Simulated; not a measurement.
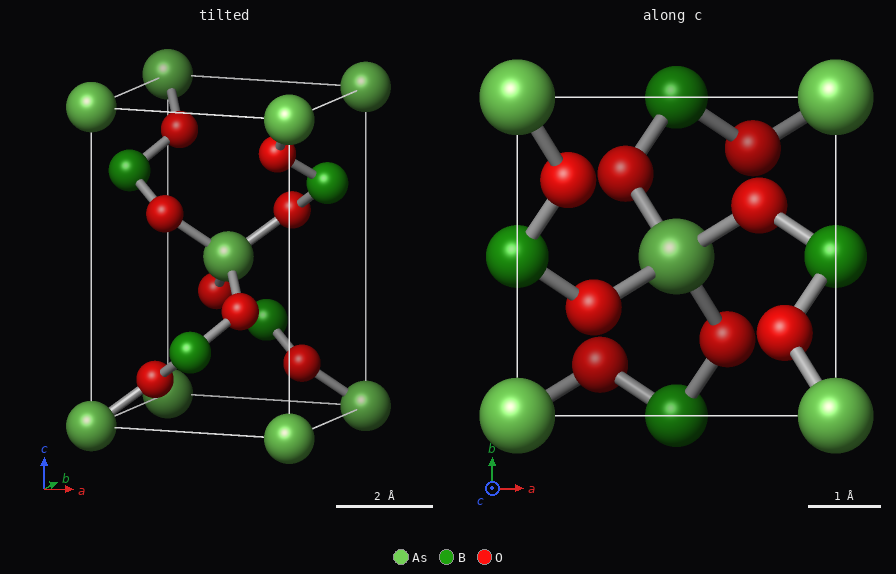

The figure gives a ball-and-stick picture of the atoms, viewed slightly off an axis and along the c axis. The conventional unit cell is outlined; an atom on or near a face, edge or corner is repeated at each equivalent position. Cell: a = 4.44 Å, b = 4.44 Å, c = 6.77 Å, α = 90.00°, β = 90.00°, γ = 90.00°.

Provenance: a structure as deposited in the Crystallography Open Database, scaled to 99.0 % of the listed volume; not relaxed. It was run through an electronic-structure code as a DFT input.

Question: What can be read from this drawing?

Answer: The structure is one of BAsO4. The structure has I-4 (No. 82) symmetry and a body-centred tetragonal lattice. Cell content 2 B, 2 As, 8 O; Z = 2. Each As atom has four O in a tetrahedral arrangement at about 1.7 Å around it. B is coordinated by four O in a distorted tetrahedral arrangement at about 1.5 Å. Each O atom is coordinated by one B and one As in a bent arrangement (about 1.5 Å to B, 1.7 Å to As). The bonds build a three-dimensional framework.

Method used: DFT, PAW plane waves, PBE. It ran with E_cut = 420 eV, k-points about 0.24 Å⁻¹ apart, Fermi-Dirac smearing of 0.1 eV, no spin polarisation.

Question: Is it conducting or gapped at this level?

Answer: An insulator at this level, with a gap of 5.34 eV on the k-mesh.

Question: List the Bader charges.

Answer: B +2.37 e; As +2.88 e; O -1.31 e.

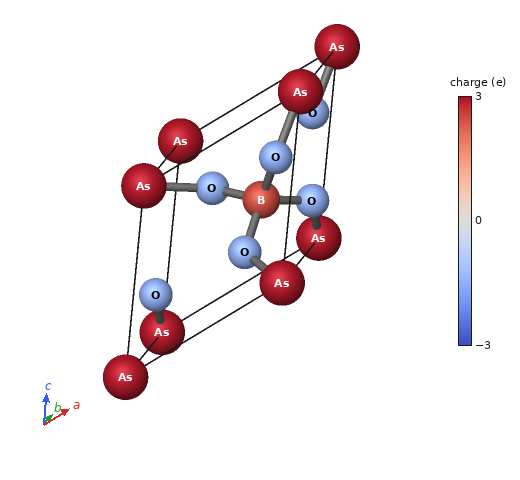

The atoms coloured by those charges. The run's cell of 6 atoms is drawn, so axes and origin can differ from the first picture.

Question: Is this the optimised geometry for these settings?

Answer: No. The largest force is 2.02 eV/Å, on O. The pressure is 12.2 GPa, so the cell would expand.

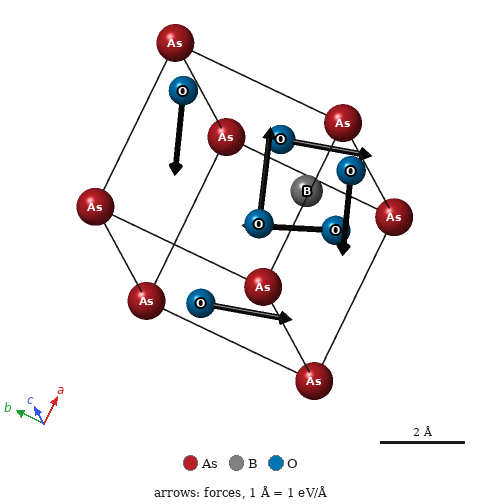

The forces as arrows. The run's cell of 6 atoms is drawn, so axes and origin can differ from the first picture.

Run time: the run behind this (6 atoms in its input) took 1.7 min of wall time on one thread (processor not recorded). The program was a development build.
